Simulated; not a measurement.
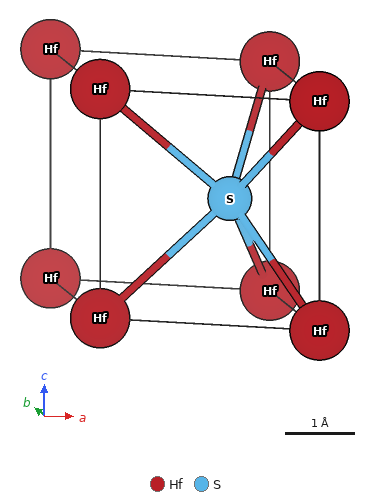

Normal modes of crystalline HfS, space group P-6m2 (No. 187), at the zone centre. A ball-and-stick model of the cell of the calculation, seen slightly off an axis.

Theory: DFT LDA, scalar-relativistic, plane waves, PAW.

Input file:
```yaml
crystal:
  lattice:
    - [3.3357621638, 0.0, 0.0]
    - [-1.6678810819, 2.8888547748, 0.0]
    - [0.0, 0.0, 3.3772987962]
  atoms:
    - { symbol: Hf, position: [0.0, 0.0, 0.0] }
    - { symbol: S, position: [0.6666666667, 0.3333333333, 0.5] }
basis:
  ecutwfc: 420
kpoints:
  mp_grid: { grid: [12, 12, 12] }
hamiltonian:
  xc: lda
scf:
  occupations: { method: fermi_dirac, width: 0.15 }
output:
  eigenvalues: true
phonons:
  method: dfpt
  eigenvectors: true
  qmesh: [3, 3, 4]
  temperatures: { t_max: 1000, t_step: 100 }
  qpath:
    path:
      - [[0.0, 0.0, 0.0], [0.5, 0.0, 0.0], [0.33333333, 0.33333333, 0.0], [0.0, 0.0, 0.0], [0.0, 0.0, 0.5], [0.5, 0.0, 0.5], [0.33333333, 0.33333333, 0.5], [0.0, 0.0, 0.5]]
      - [[0.5, 0.0, 0.5], [0.5, 0.0, 0.0]]
      - [[0.33333333, 0.33333333, 0.5], [0.33333333, 0.33333333, 0.0]]
    npoints: 8
```

Launched with:
```bash
dft run input.yaml --threads 2 --pin off --max-ram 7168MiB --backend cpu --events-out ev --progress --plain --runs-dir out
```

The frequencies depend somewhat on the k-mesh and the smearing.

### Which optical modes does it have, at what frequencies, and is it stable there?

The calculation's cell holds 2 atoms, so there are 3 optical modes, in 2 levels. The optical modes span A₂″ + E′. No level is unstable.

```
level  symmetry  frequency (cm⁻¹)                    activity
    1       A₂″               320             infrared-active
    2        E′               329  infrared- and Raman-active
```

In this calculation the crystal has no gap, so free carriers would screen its infrared response.

The displacement patterns (one member of each degenerate set):

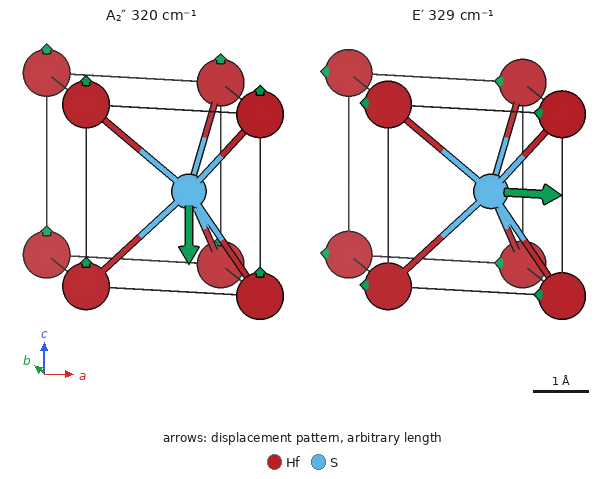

Timing: the LDA phonon run behind this took 22 min on 2 threads of Intel Xeon at 2.5 GHz (Skylake/Cascade Lake), with a peak memory of 1.9 GiB. The host was shared with other jobs. The program was a development build.
